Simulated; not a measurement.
A series of calculations on Al$_{23}$FeP$_{24}$

**1. Relaxation**

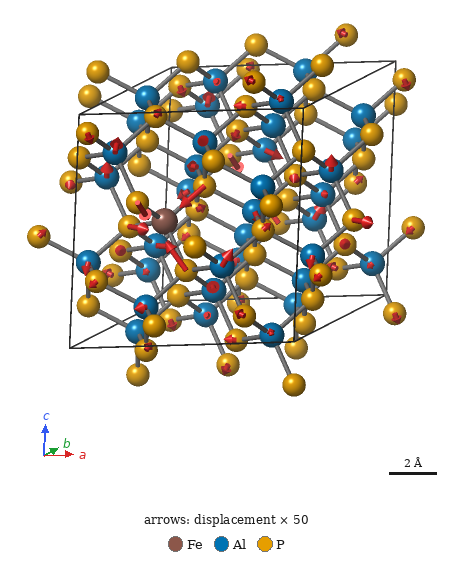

This is a relaxation of a defect cell of composition Al23FeP24 (cell charge +1). The starting structure is drawn; red arrows show the displacements, 50 times their true length.

Style: ball-and-stick. Shown: the cell of the calculation, slightly off an axis.

Case: Fe on a Al site (b), charge +1, atoms relaxed at the host's cell.

Level of theory: DFT PBE, scalar-relativistic, plane waves, PAW. Settings: plane-wave cutoff 420 eV; k-point mesh 2 × 2 × 2; occupations gaussian; smearing width 0.01 eV; collinear spin; atoms relaxed in a fixed cell; force threshold 0.025 eV/Å; at most 45 steps.

Q: Which element moves most?

A: Phosphorus: up to 0.031 Å, against 0.020 Å for aluminium.

Q: What did the optimiser do to the structure, and how much energy did it gain?

A: After 2 accepted moves (3 points after the start) the energy has fallen by 34.7 meV per cell of the calculation. The largest force component goes from 0.31 to 0.019 eV/Å. 1 step only repeated the SCF at the same geometry. The largest moves, 0.031 Å, are those of P atoms. By element the largest moves are P 0.031 Å, Al 0.020 Å, Fe 0.004 Å. The cell doesn't change. Some distances before and after: Fe–P 2.343 → 2.309 Å, Al–P 2.387 → 2.413 Å, Al–P 2.384 → 2.393 Å, Al–P 2.383 → 2.374 Å. Cost: 74 s on 4 threads of Intel(R) Xeon(R) Platinum 8559C (Emerald Rapids), on a shared host, peak memory 3.6 GiB.

Limits of the set-up: the cell is charged, on a uniform background, and energies carry no finite-size correction.

**2. Relaxation**

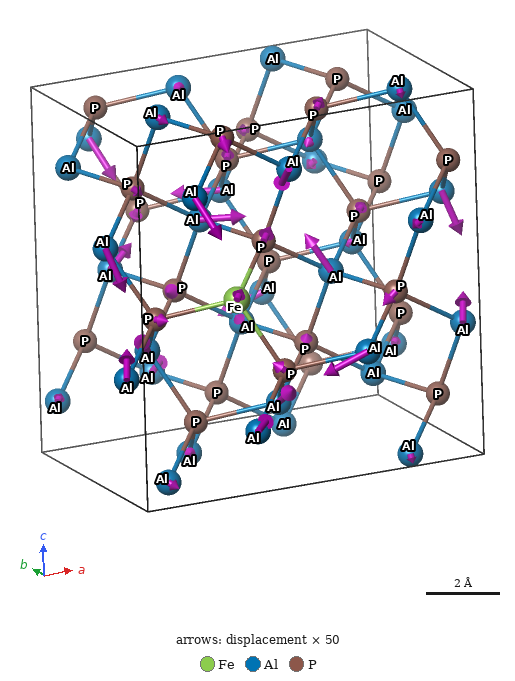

This is a relaxation of a defect cell of composition Al$_{23}$FeP$_{24}$ (cell charge −1). The starting structure is drawn; purple arrows show the displacements, 50 times their true length.

Style: ball-and-stick. Shown: the cell of the calculation, from a free direction.

Case: Fe on a Al site (b), charge -1, atoms relaxed at the host's cell.

Theory: DFT PBE, scalar-relativistic, plane waves, PAW. Set-up: plane-wave cutoff 420 eV; k-point mesh 2 × 2 × 2; occupations gaussian; smearing width 0.01 eV; collinear spin; atoms relaxed in a fixed cell; force threshold 0.025 eV/Å; at most 45 steps.

Question: Describe the change and its energy.

Answer: After 2 geometry steps the energy has fallen by 46.8 meV per cell of the calculation. The largest force component goes from 0.32 to 0.015 eV/Å. The largest moves, 0.028 Å, are those of Al atoms. Largest moves by element: Al 0.028 Å, P 0.012 Å, Fe 0.009 Å. The lattice vectors keep their values. Some distances before and after: Al–P 2.387 → 2.365 Å, Al–P 2.394 → 2.400 Å, Fe–P 2.346 → 2.341 Å, Al–P 2.382 → 2.387 Å. The run took 62 s on 4 threads of Intel(R) Xeon(R) Platinum 8559C (Emerald Rapids), on a shared host, peak memory 3.7 GiB.

Limits of the set-up: the cell is charged, on a uniform background, and energies carry no finite-size correction.

**3. Defect**

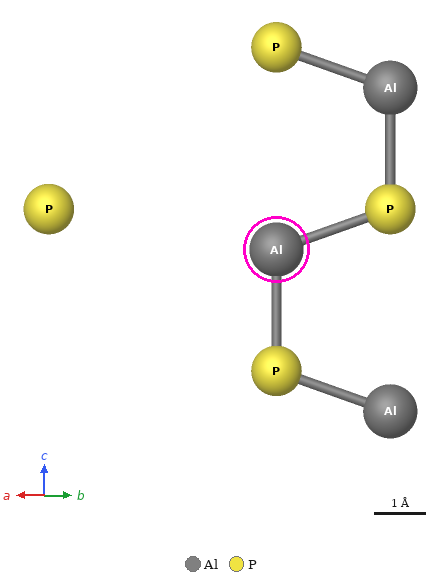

Perfect AlP. The picture is a ball-and-stick view of the atoms within 5.4 Å of one point, in a slice 3.4 Å thick across the line of sight, seen along [110].

Computed with DFT PBE, scalar-relativistic, plane waves, PAW. (plane-wave cutoff 420 eV; k-point mesh 2 × 2 × 2; occupations gaussian; smearing width 0.01 eV; collinear spin) The cell is small and the k-mesh coarse, so the numbers are rough. A uniform background neutralises the charged cell. The axes drawn are those of the host's conventional cell.

An aluminium atom is replaced by iron at the ringed place, in charge state +1. The supercell has 48 sites, and the atoms are relaxed at the host's cell.

Question: How do the neighbours respond?

Answer: In the host the Al atom has 4 P at 2.38 to 2.39 Å; the Fe atom ends with 4 P at 2.31 to 2.32 Å. Of the host's atoms, a phosphorus atom moves furthest from its site, by 0.07 Å.

The relaxed defect, seen from the same direction:

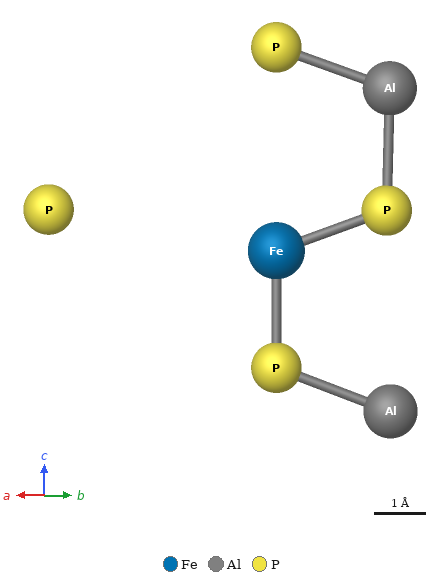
